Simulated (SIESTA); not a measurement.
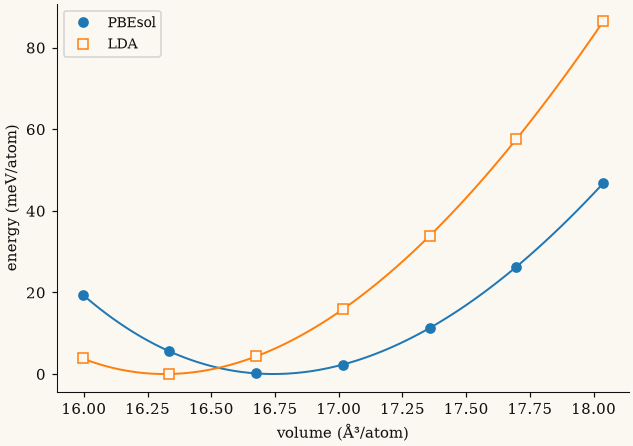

The picture above shows the energy against volume, with one curve for each functional, for HfS (space group P-6m2).

Computed with SIESTA 5.4.2: DFT in numerical atomic orbitals with pseudopotentials, no spin polarisation; energies at scaled volumes of the given cell, shape and fractions fixed, counted from the fit's minimum, third-order Birch-Murnaghan fit. All runs: no spin polarisation.

k mesh 9×9×8; occupations Fermi–Dirac; smearing width 0.05 eV; potentials PseudoDojo 0.4 standard, converted to PSML, two zetas on semicore shells.

Tabulate the plotted points.

PBEsol:
```csv
volume (Å³/atom),energy (meV/atom)
16.00,19.44
16.34,5.53
16.68,0.15
17.02,2.33
17.36,11.28
17.70,26.33
18.04,46.77
```

LDA:
```csv
volume (Å³/atom),energy (meV/atom)
16.00,3.81
16.34,0.01
16.68,4.33
17.02,15.88
17.36,33.86
17.70,57.59
18.04,86.41
```

Caveats: mulliken charges of long orbitals; short basis over semicore shells; the atomic fractions, and in a volume scan the shape, are frozen while scaling, which makes layered, chain and framework solids too stiff.

Wall times with 2 atoms in the input: PBEsol single point (7 runs), 50 to 54 s each; LDA single point (7 runs), 52 to 57 s each; PBEsol equation of state, 6 min; LDA equation of state, 6.3 min. They ran on one thread of Arm Neoverse V1. Each time covers all that its run computed. The hosts were shared, so the times are rough.
